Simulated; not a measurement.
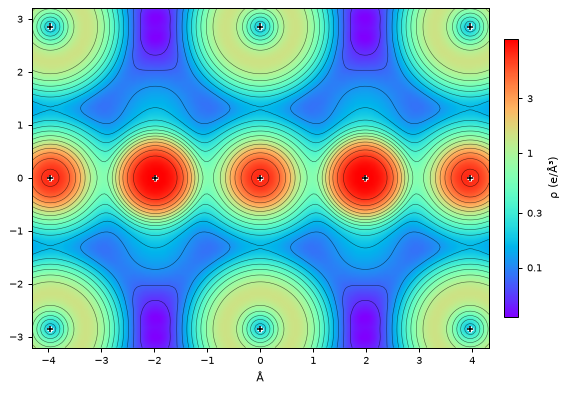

The valence charge density (pseudo) on a plane through atoms (crosses mark nuclei in the plane).

The calculation used DFT PBE, scalar-relativistic, plane waves, PAW.

Candidates:
A. BaTiO3, a = 3.96 Å, b = 5.71 Å, c = 5.74 Å, α = 90.00°, β = 90.00°, γ = 90.00°. Space group Amm2; changed on purpose from its base cell (volume × 0.97, shape and atoms relaxed); computed pressure about 3 GPa in this cell; computed without spin polarisation.
B. CdTe (slab), a = 4.68 Å, b = 6.62 Å, c = 24.36 Å, α = 90.00°, β = 90.00°, γ = 90.00°. 

> Which candidate gave the map?

Candidate A: BaTiO3 on the (001) plane of the conventional cell, which holds Ba, Ti and O. Ti–O (1.99 Å): ρ is about 0.64 e/Å³ halfway. Ba–O (2.86 Å): the density is about 0.18 e/Å³ at the midpoint.

Wall times: PBE fixed-volume relaxation (5 atoms), 68 s on one thread; PBE relaxation (10 atoms), 1.8 min on 4 threads. They ran on Intel Xeon 6975P-C (Granite Rapids). This isn't a like-for-like benchmark. The hosts were shared, and the program was a development build.
